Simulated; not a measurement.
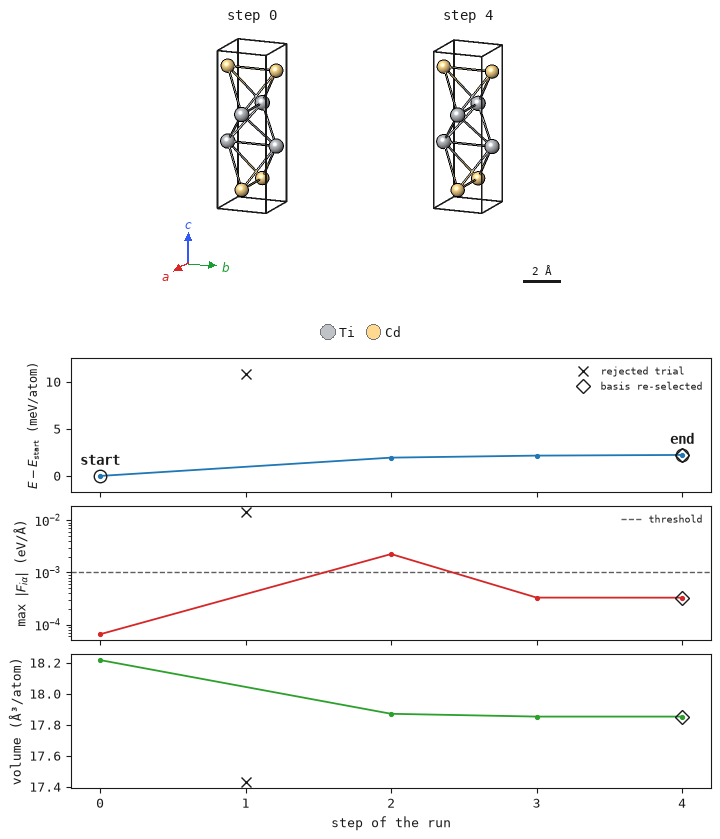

First and last geometry of a relaxation of solid TiCd (set up in P4/nmm), with the history of the run. Style: ball-and-stick. Shown: the cell of the calculation, slightly off an axis.

Case: relaxed at 2 GPa.

The calculation used DFT PBEsol, scalar-relativistic, plane waves, PAW. Settings: plane-wave cutoff 420 eV; k-point mesh 14 × 14 × 6; occupations fermi dirac; smearing width 0.15 eV; target pressure 2 GPa; no spin polarisation; cell and atoms relaxed; force threshold 0.001 eV/Å; at most 60 steps.

> Read the history and describe the run.

It converged. The energy rises by 2.2 meV per atom in 2 accepted moves (4 points after the start). With the target pressure of 2 GPa, the enthalpy E + pV changes by −2.3 meV per atom. The pressure goes from 0.00 to 2.01 GPa. The line search rejected the trial step at point 1 of the run, counted from 0. The SCF was repeated once at an unchanged geometry on a basis and grid sized afresh for the cell, which shifted the energy by 0.1 meV per atom at most. The largest moves relative to the cell, 0.006 Å, are those of Ti atoms. Largest moves by element: Ti 0.006 Å, Cd 0.005 Å. Cell: a = b 2.868 → 2.850 Å (−0.6 %), c 8.861 → 8.792 Å (−0.8 %). Volume −2.0 %. Near-neighbour distances that change, for instance: Cd–Cd 3.113 → 3.083 Å, Cd–Ti 3.043 → 3.021 Å, Ti–Ti 2.868 → 2.850 Å, Cd–Cd 2.868 → 2.850 Å. The space group stays P4/nmm (No. 129). Cost: 87 s on 1 thread of Arm Neoverse V2 (shared host), peak memory 0.57 GiB.
